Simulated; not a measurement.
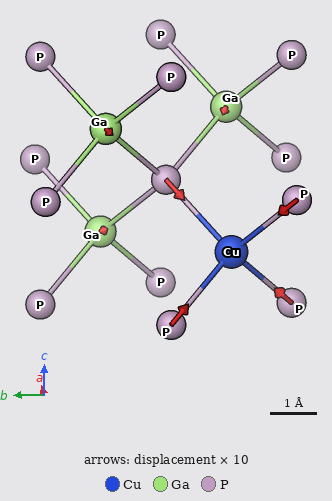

A relaxation of a defect cell of composition Ga15CuP16. The starting structure is drawn; red arrows show the displacements, 10 times their true length.

A ball-and-stick model of the atoms within 4.2 Å of the atom that moves most (axes of the conventional cell (2 times the calculation's cell)), seen from a free direction. Lengths and directions refer to the drawn axes.

Case: Cu on a Ga site (a), charge +0, atoms relaxed at the host's cell.

These are results of DFT PBE, scalar-relativistic, plane waves, PAW, not measurements. (plane-wave cutoff 420 eV; k-point mesh 2 × 2 × 2; occupations gaussian; smearing width 0.01 eV; mesh shifted by (0.5, 0.5, 0.5); collinear spin; atoms relaxed in a fixed cell; force threshold 0.025 eV/Å; at most 45 steps)

> Which element moves most?

Phosphorus: up to 0.071 Å, against 0.026 Å for gallium.

> What happened in the run?

The energy falls by 83.3 meV per cell of the calculation in 2 accepted moves (3 points after the start). The largest force component goes from 0.27 to 0.01 eV/Å. 1 step only repeated the SCF at the same geometry. The largest moves, 0.071 Å, are those of P atoms. Largest moves by element: P 0.071 Å, Ga 0.026 Å. Cu stays in place. The cell stays as it was. Among the contacts that change: Cu–P 2.384 → 2.313 Å, Ga–P 2.384 → 2.399 Å. Cost: 2.6 min on 4 threads of Arm Neoverse V1, on a shared host, peak memory 2.4 GiB.
